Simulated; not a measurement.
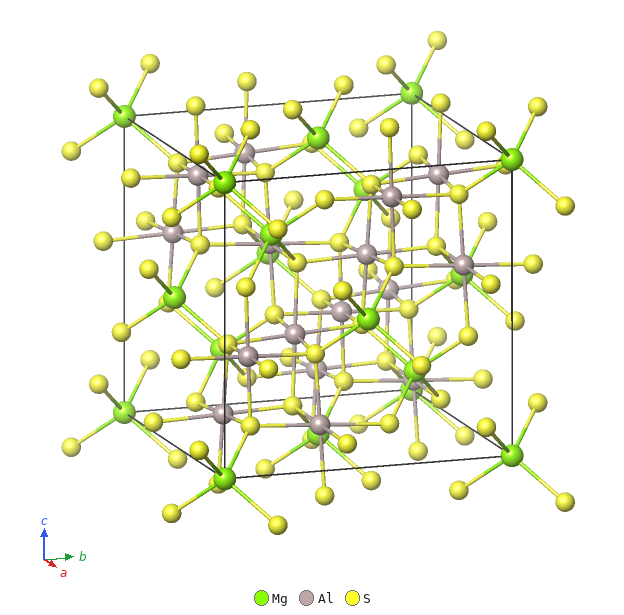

The crystal in a ball-and-stick representation, seen slightly off an axis. The edges of the conventional unit cell are marked. Some neighbours outside the box are added.

Pairs joined by sticks: Al–S up to 2.94 Å, Mg–S up to 3.06 Å (cut-off distances).

The composition is MgAl₂S₄.

**Which prototype does it follow?**

Spinel.

**Give the coordination environment of S.**

Each S has three Al and one Mg in a distorted tetrahedral arrangement.

**Describe the environment of the Mg atoms.**

Each Mg has four S in a tetrahedral arrangement.

**How far does the bonding extend?**

The bonds build a three-dimensional framework.

Starting structure: a structure listed in the Materials Project. It is drawn as it came out of a relaxation with DFT PBE, scalar-relativistic, plane waves, PAW.

Run time: the PBE cell relaxation behind this (14 atoms in its input) took 30 s of wall time on one thread of Arm Neoverse V2, with a peak memory of 0.52 GiB. The host was shared with other jobs. The program was a development build.
